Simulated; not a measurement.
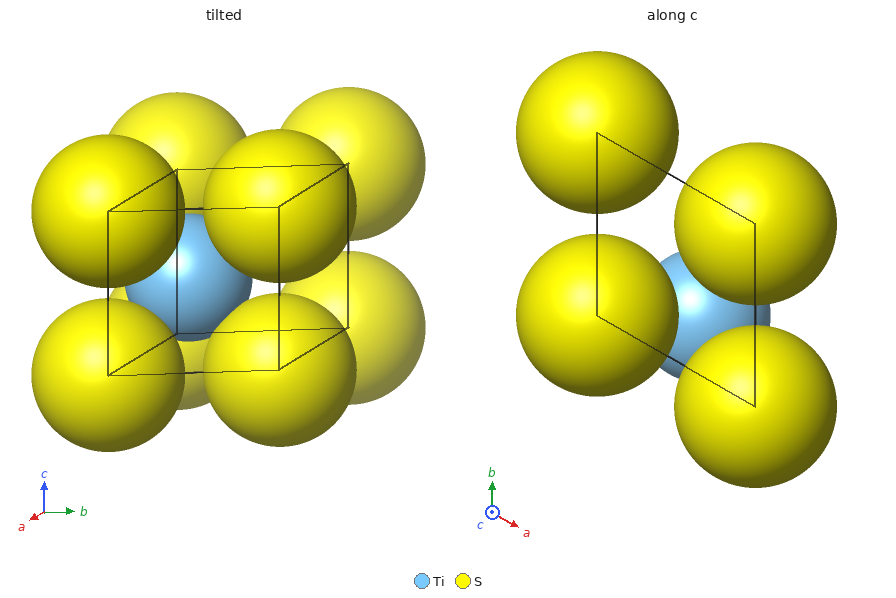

Crystal structure, space-filling style, seen slightly off an axis and along the c axis. Atoms at the boundary of the conventional unit cell (the box) are drawn once for each face, edge or corner they touch.

TiS, space group P-6m2 (No. 187), a = 3.37 Å, b = 3.37 Å, c = 3.31 Å, α = 90.00°, β = 90.00°, γ = 120.00°.

Level of theory and settings: DFT PBE, scalar-relativistic, plane waves, PAW, an energy cutoff of 420 eV, the zone sampled with 18×18×14 points, Gaussian smearing of 0.15 eV, no spin polarisation.

**Classify it as metallic or gapped, with the value.**

No gap: in this calculation bands cross the Fermi level.

**Under what pressure is the structure?**

The computed pressure is -10.3 GPa (stretched: it would shrink). The stress isn't hydrostatic: its largest component is 11.9 GPa in size.

It goes back to a structure listed in the Materials Project. The cell was then strained or its atoms displaced on purpose. The program was used for an electronic-structure calculation on it.

At this level of theory the cell isn't at rest (stretched, at -10 GPa), so its distances can differ from those at equilibrium, the more so the softer the solid.

The PBE single point behind this (2 atoms in its input) needed 4.4 s on one thread (processor not recorded). The program was a development build.
